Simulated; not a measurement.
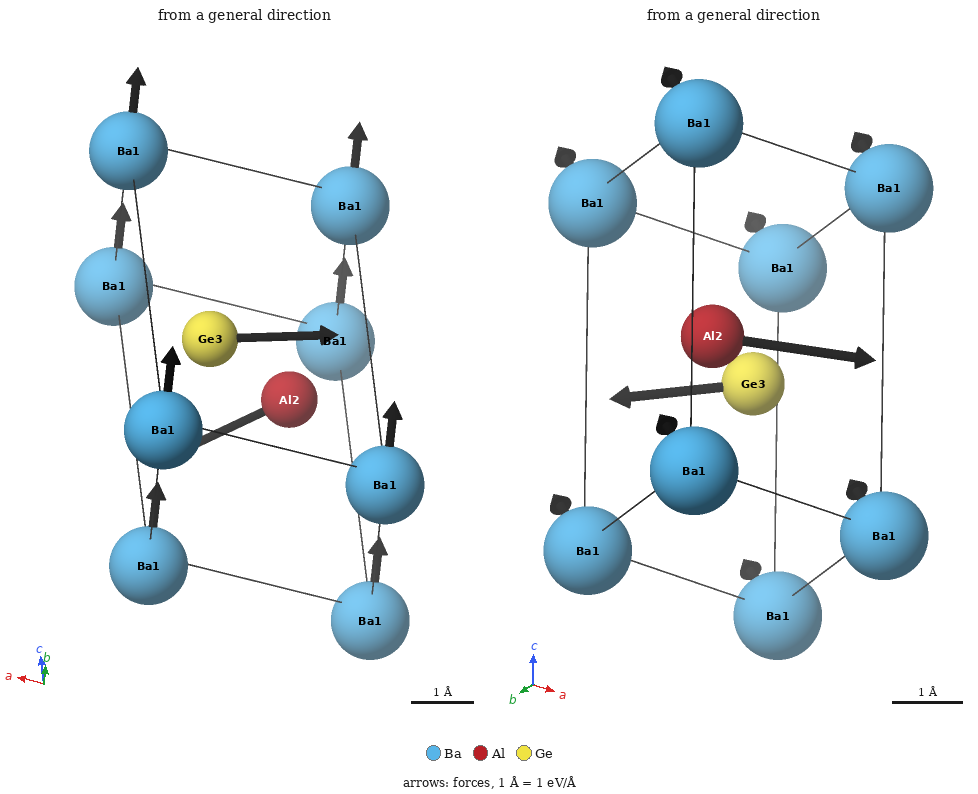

We look at a spheres-only model of the crystal from two general directions. The edges of the cell (the run's own, in a reduced setting) are marked. The arrows are the computed forces on the atoms.

System: BaAlGe. All computed values are from DFT PBEsol, scalar-relativistic, plane waves, PAW. Settings: plane waves up to 420 eV, k-points about 0.17 Å⁻¹ apart, Gaussian smearing of 0.1 eV, no spin polarisation.

Do the forces show a relaxed structure?

Answer. No. The atoms still feel forces of up to about 2 eV/Å, far above a usual threshold of 0.01 to 0.03 eV/Å.

What is the average force on each element?

Answer. Mean magnitudes: about Ba 0.78 eV/Å, Al 2 eV/Å, Ge 1.7 eV/Å.

Origin of the cell: a structure listed in the Materials Project. The cell was then strained or its atoms displaced on purpose. The program was used for an electronic-structure calculation on it.

Time and hardware: the PBEsol single point behind this (3 atoms in its input) took 49 s of wall time on one thread (processor not recorded). Launch command: `dft run input.yaml --threads 1 --pin off --max-ram 1331MiB --backend cpu --events-out ev --progress --plain --runs-dir out`. The program was a development build.
